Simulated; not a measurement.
Consider Rb2IrF6.

Space group P-3m1; not relaxed (largest force 0.7 eV/Å); the calculation finds a residual pressure of about 5 GPa at this fixed cell. It comes out metallic at this level (no spin, no Hubbard term), which in such compounds can be an artefact.

Input file:

```
crystal:
  lattice:
    - [5.9718, 0.0, 0.0]
    - [-2.9859, 5.1717305063, 0.0]
    - [0.0, 0.0, 4.7939]
  atoms:
    - { symbol: Rb, position: [0.6666666667, 0.3333333333, 0.20338] }
    - { symbol: Rb, position: [0.3333333333, 0.6666666667, 0.79662] }
    - { symbol: Ir, position: [0.0, 0.0, 0.5] }
    - { symbol: F, position: [0.1565, 0.313, 0.2798] }
    - { symbol: F, position: [0.687, 0.8435, 0.2798] }
    - { symbol: F, position: [0.1565, 0.8435, 0.2798] }
    - { symbol: F, position: [0.313, 0.1565, 0.7202] }
    - { symbol: F, position: [0.8435, 0.687, 0.7202] }
    - { symbol: F, position: [0.8435, 0.1565, 0.7202] }
basis:
  ecutwfc: 420
  fft_grid_basis: typed
kpoints:
  mp_grid: { grid: [6, 6, 6] }
hamiltonian:
  xc: pbe
scf:
  occupations: { method: gaussian, width: 0.05 }
output:
  forces: true
  stress: true
  eigenvalues: true
  bader: true
  write_density: true
  volumetric_format: npy
  elf: true
```

Command:

```sh
dft run input.yaml --threads 2 --pin off --max-ram 4096MiB --backend cpu --events-out ev --progress --plain --runs-dir out
```

The picture shows the conventional cell (a = 5.97 Å, b = 5.97 Å, c = 4.79 Å, α = 90.00°, β = 90.00°, γ = 120.00°).

All numbers below come from DFT PBE, scalar-relativistic, plane waves, PAW.

Predict the deformation density (crystal less neutral atoms): where will charge gather?

F–Ir (1.93 Å): Δρ is −0.17 e/Å³ at the midpoint (close to a masked core, so read it with care).
- F–Rb (2.95 Å): Δρ is −0.009 e/Å³ at the midpoint, so little or no bond charge builds up halfway.
- Over the whole cell, outside the masked cores, the largest gain lies at the edge of the masked core of F, and the largest loss lies at the edge of the masked core of Ir.
- In all about 0.22 e an atom is rearranged against the free atoms.
- Bader charges: Rb +0.92, Ir +2.03 and F −0.64 e.

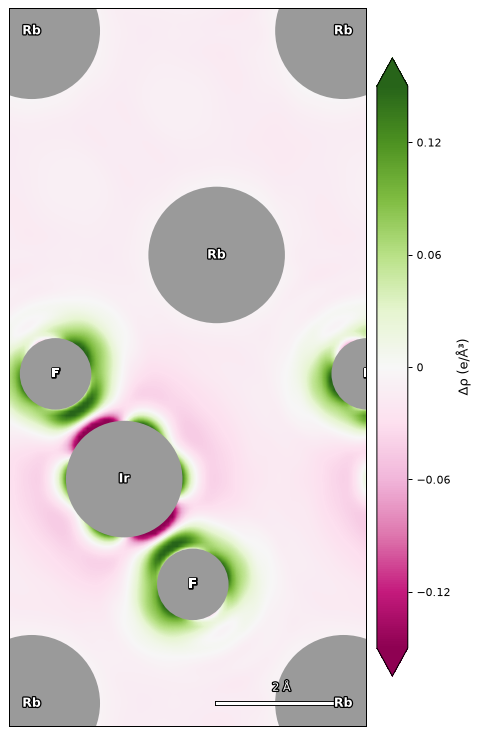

Computed deformation density: a map on the (110) plane of the conventional cell, with grey discs over the atomic cores.

Cores are masked to 1.0 Å (Rb), 0.9 Å (Ir) and 0.6 Å (F).

The plotted fields are those of the smooth pseudo-waves, so they aren't physical inside the PAW spheres.

The run took 31 s on 2 threads of Arm Neoverse V2 (shared host), peak memory 0.51 GiB.
